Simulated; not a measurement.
System: SnO, space group Pmn2_1 (No. 31).

Starting cell:
```
CELL_PARAMETERS angstrom
3.35500 0.00000 0.00000
0.00000 5.67410 0.00000
0.00000 0.00000 4.22197
ATOMIC_POSITIONS crystal
Sn 0.00000 0.23191 0.51314
Sn 0.50000 0.76809 0.01314
O 0.00000 0.89125 0.73686
O 0.50000 0.10875 0.23686
```

Method: deformation of a crystal at fixed volume, lengths along the axis scaled against those across it, fractional coordinates fixed, by plane-wave density functional theory with PAW datasets, free energies less that of the undisturbed cell; scalar-relativistic. Level: r2SCAN, no spin polarisation.

wave cutoff 500 eV; k mesh 10×6×8; occupations Gaussian; smearing width 0.05 eV; k shift (0, 0, 0) (mesh steps); start as given; path axial; axis direction (0, 0, 1) (Cartesian unit vector).

Predict the energy change against relative axial ratio. The relative axial ratio takes the values 0.80, 0.85, 0.92, 0.96, 1.00, 1.05, 1.10, 1.20, 1.30.

The energy change is 73.66 meV/atom at relative axial ratio 0.80 and 78.13 meV/atom at 1.30; the lowest computed point is at relative axial ratio 1.00 (0.00 meV/atom), and no other minimum shows.

| axial ratio relative to the start | energy change (meV/atom) |
| --- | --- |
| 0.80 | 73.66 |
| 0.85 | 40.26 |
| 0.92 | 12.49 |
| 0.96 | 4.05 |
| 1.00 | 0.00 |
| 1.05 | 0.41 |
| 1.10 | 6.34 |
| 1.20 | 33.19 |
| 1.30 | 78.13 |

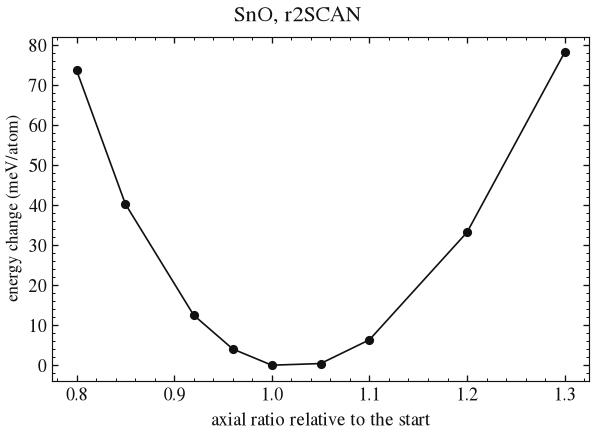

Limits of the calculation: reference crystal is not relaxed; shape and atomic fractions are frozen while scaling, which makes layered, chain and framework solids too stiff.

Time and hardware: 9 of the runs behind this (r2SCAN single point; inputs of 4 atoms) took 76 to 99 s of wall time each (median 81 s), on one thread of Intel Xeon at 2.5 GHz (Skylake/Cascade Lake). Launch command: `dft run input.yaml --threads 1 --pin off --max-ram 2560MiB --backend cpu --events-out ev --progress --plain --runs-dir out`. The hosts were shared with other jobs. The program was a development build.
